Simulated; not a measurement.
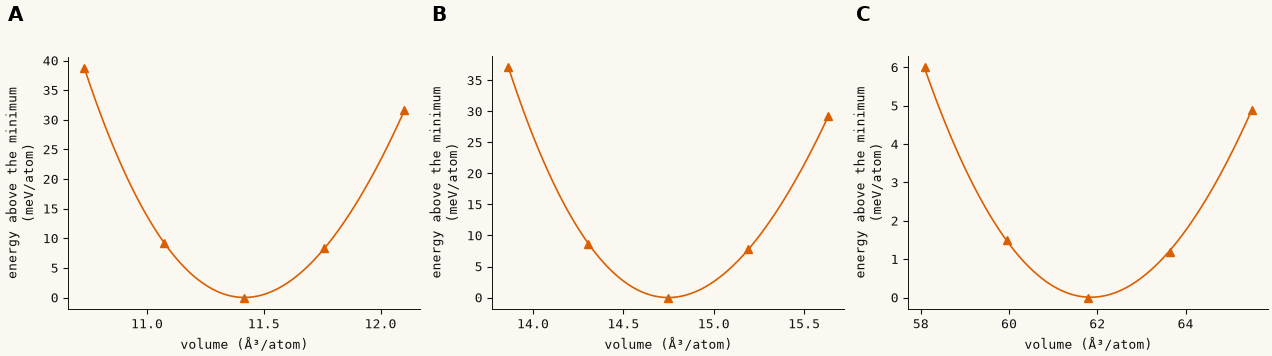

Each panel shows the energy above the minimum against volume for one of these solids: Ba, P6/mmm (No. 191); NbB, Cmcm (No. 63); TiPd₃, Pm-3m (No. 221).

Calculation: third-order Birch-Murnaghan fit to density functional energies at scaled volumes of the given relaxed cell, shape and atoms relaxed at each volume (as far as symmetry leaves them free); energies count from the fitted minimum; plane waves with PAW datasets, Γ-centred k mesh. Level: r2SCAN, no spin polarisation.

**Which panel belongs to which solid?**

A is NbB (energy above the minimum from 0.0 meV/atom to 38.7 meV/atom, V0 11.42 Å³/atom, B0 272 GPa); B is TiPd₃ (energy above the minimum from 0.0 meV/atom to 37.1 meV/atom, V0 14.75 Å³/atom, B0 198 GPa); C is Ba (energy above the minimum from 0.0 meV/atom to 6.0 meV/atom, V0 61.85 Å³/atom, B0 7.77 GPa).

Cost: 15 of the runs behind this took 22 s to 2.5 min of wall time each (median 59 s), on one thread of Intel Xeon 6975P-C (Granite Rapids) or Intel Xeon Platinum 8259CL (Skylake/Cascade Lake), where recorded. Some hosts were shared, and the program was a development build.
